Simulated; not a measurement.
TlBi2 (space group P6/mmm, No. 191): the input geometry of an electronic-structure calculation (not necessarily at equilibrium).

```yaml
crystal:
  lattice:
    - [5.74119, 0.00000, 0.00000]
    - [-2.87060, 4.97202, 0.00000]
    - [0.00000, 0.00000, 3.36293]
  atoms:
    - { symbol: Tl, position: [0.00000, 0.00000, 0.00000] }
    - { symbol: Bi, position: [0.66667, 0.33333, 0.50000] }
    - { symbol: Bi, position: [0.33333, 0.66667, 0.50000] }
```

Bonds are taken as Bi–Bi below 3.8 Å; Tl is left out of the net, as the electropositive filling of the structure; no other contact counts. The graph is simplified in the usual way: terminal and isolated atoms are pruned, two-connected atoms become edges.

What net does this leave?

The result is a uninodal 5-connected, three-periodic net: Bi is a 5-connected node. It is the bnn net, known from eclipsed honeycomb layers linked along c. It is a single net, without interpenetration.

```csv
node,links,point symbol,coordination sequence
Bi,5,4⁶·6⁴,5 14 29 50 77 110
```

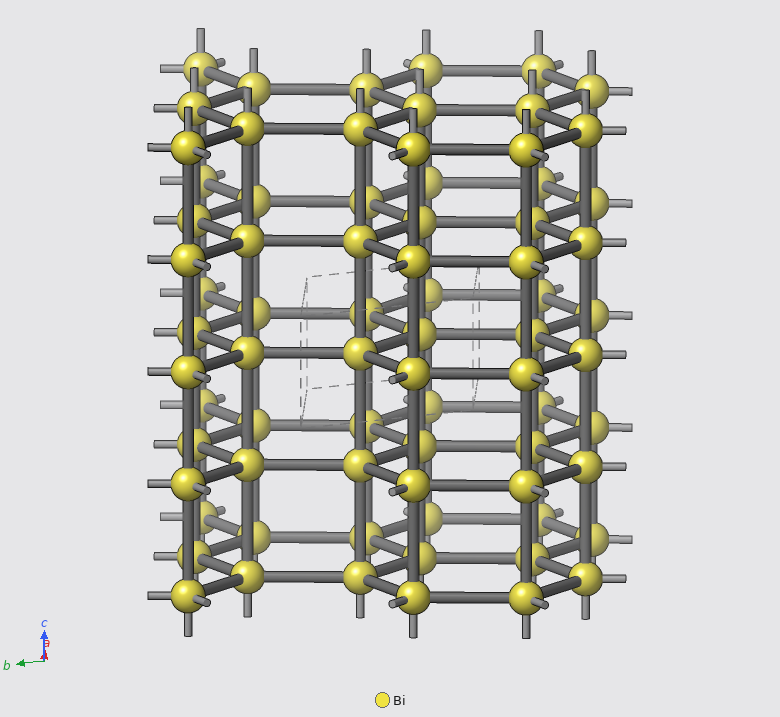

Nodes are coloured by element. Short stubs are edges that leave the cut-out.

Run time: a run of the r2SCAN single point behind this (3 atoms in its input) took 1.8 min on one thread of Arm Neoverse V1. Command: `dft run input.yaml --threads 1 --pin off --max-ram 2560MiB --backend cpu --events-out ev --progress --plain --runs-dir out`. The host was shared with other jobs. The program was a development build.
